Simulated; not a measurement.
Consider Ga16P15O (cell with a defect).

Input file:

```
crystal:
  lattice:
    - [-5.5051169637, -5.5051169637, 5.5051169637]
    - [5.5051169637, 5.5051169637, 5.5051169637]
    - [-5.5051169637, 5.5051169637, -5.5051169637]
  atoms:
    - { symbol: Ga, position: [0.25, 0.5, 0.25], spin: 0.2 }
    - { symbol: Ga, position: [0.5, 0.5, 0.0] }
    - { symbol: Ga, position: [0.25, 0.75, 0.0] }
    - { symbol: Ga, position: [0.75, 0.5, 0.75] }
    - { symbol: Ga, position: [0.5, 0.75, 0.75] }
    - { symbol: Ga, position: [0.25, 0.0, 0.75] }
    - { symbol: Ga, position: [0.0, 0.5, 0.5] }
    - { symbol: Ga, position: [0.75, 0.75, 0.5] }
    - { symbol: Ga, position: [0.5, 0.0, 0.5] }
    - { symbol: Ga, position: [0.25, 0.25, 0.5] }
    - { symbol: Ga, position: [0.0, 0.75, 0.25] }
    - { symbol: Ga, position: [0.75, 0.0, 0.25] }
    - { symbol: Ga, position: [0.5, 0.25, 0.25] }
    - { symbol: Ga, position: [0.0, 0.0, 0.0], spin: 0.2 }
    - { symbol: Ga, position: [0.75, 0.25, 0.0], spin: 0.2 }
    - { symbol: Ga, position: [0.0, 0.25, 0.75], spin: 0.2 }
    - { symbol: O, position: [0.0, 0.25, 0.0], spin: 0.2 }
    - { symbol: P, position: [0.25, 0.25, 0.75] }
    - { symbol: P, position: [0.0, 0.5, 0.75] }
    - { symbol: P, position: [0.5, 0.25, 0.5] }
    - { symbol: P, position: [0.25, 0.5, 0.5] }
    - { symbol: P, position: [0.0, 0.75, 0.5] }
    - { symbol: P, position: [0.75, 0.25, 0.25] }
    - { symbol: P, position: [0.5, 0.5, 0.25] }
    - { symbol: P, position: [0.25, 0.75, 0.25] }
    - { symbol: P, position: [0.0, 0.0, 0.25] }
    - { symbol: P, position: [0.75, 0.5, 0.0] }
    - { symbol: P, position: [0.5, 0.75, 0.0] }
    - { symbol: P, position: [0.25, 0.0, 0.0] }
    - { symbol: P, position: [0.75, 0.75, 0.75] }
    - { symbol: P, position: [0.5, 0.0, 0.75] }
    - { symbol: P, position: [0.75, 0.0, 0.5] }
  host:
    lattice:
      - [0.0, 2.7525584819, 2.7525584819]
      - [2.7525584819, 0.0, 2.7525584819]
      - [2.7525584819, 2.7525584819, 0.0]
    atoms:
      - { symbol: Ga, position: [0.0, 0.0, 0.0] }
      - { symbol: P, position: [0.25, 0.25, 0.25] }
basis:
  ecutwfc: 420
  xc_grid: 2
kpoints:
  mp_grid: { grid: [2, 2, 2], shift: [0.5, 0.5, 0.5] }
hamiltonian:
  xc: pbe
scf:
  occupations: { method: gaussian, width: 0.02 }
  lower_state_search: "off"
output:
  forces: true
  stress: false
  eigenvalues: true
  populations: true
  charged_corrections:
    defect_position: [0.0, 0.25, 0.0]
    epsilon: [[12.8489, 0.0, 0.0], [0.0, 12.8489, 0.0], [0.0, 0.0, 12.8489]]
  write_density: true
  write_potential: true
  elf: true
  volumetric_format: npy
magnetization:
  spin_polarized: true
relax:
  adjacent_minimum: "off"
  f_tol: 0.03
  max_steps: 40
```

Launched as:

```sh
dft run input.yaml --threads 8 --pin off --max-ram 16384MiB --backend cpu --events-out ev --progress --plain --runs-dir out
```

The fields are those of the run's last geometry, not of the input's.

Spin-polarised.

Computed with DFT PBE, scalar-relativistic, plane waves, PAW.

Question: What can the converged valence pseudo-density and electron localisation function tell about the bonding?

Answer: Ga–O (2.18 Å): ρ at the midpoint is about 0.42 e/Å³; the ELF peaks at about 0.85 in the valence shell of O, 0.6 Å from its nucleus, and is about 0.30 at the midpoint: no localised pair shows between them.
Ga–P (2.41 Å): ρ at the midpoint is about 0.48 e/Å³; the ELF peaks at about 0.90 in the valence shell of P, 0.8 Å from its nucleus, and is about 0.75 at the midpoint.

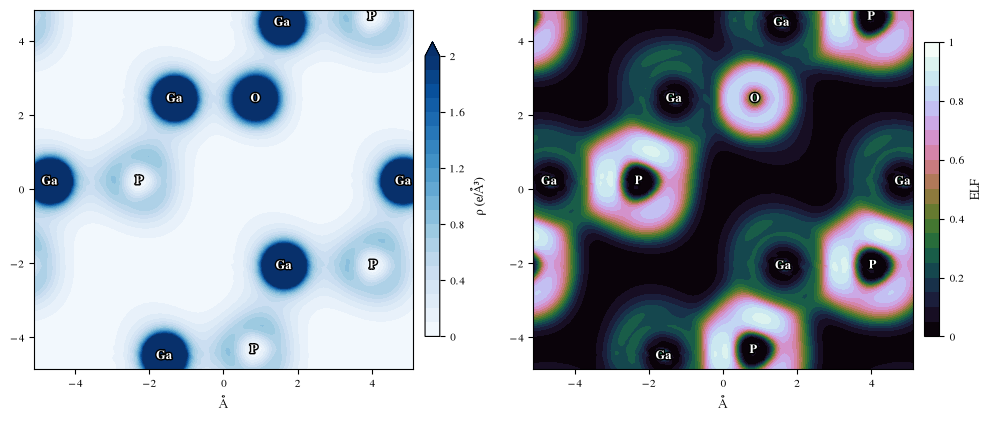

Computed valence pseudo-density and electron localisation function on the (011̄) plane of the calculation cell, in this order. 

Core electrons are frozen (PAW), and the valence fields are smoothed inside the atomic spheres.

The PBE relaxation behind this (32 atoms in its input) took 72 s of wall time on 8 threads of Arm Neoverse V1, with a peak memory of 2.4 GiB. The machine was shared, and the program was a development build.
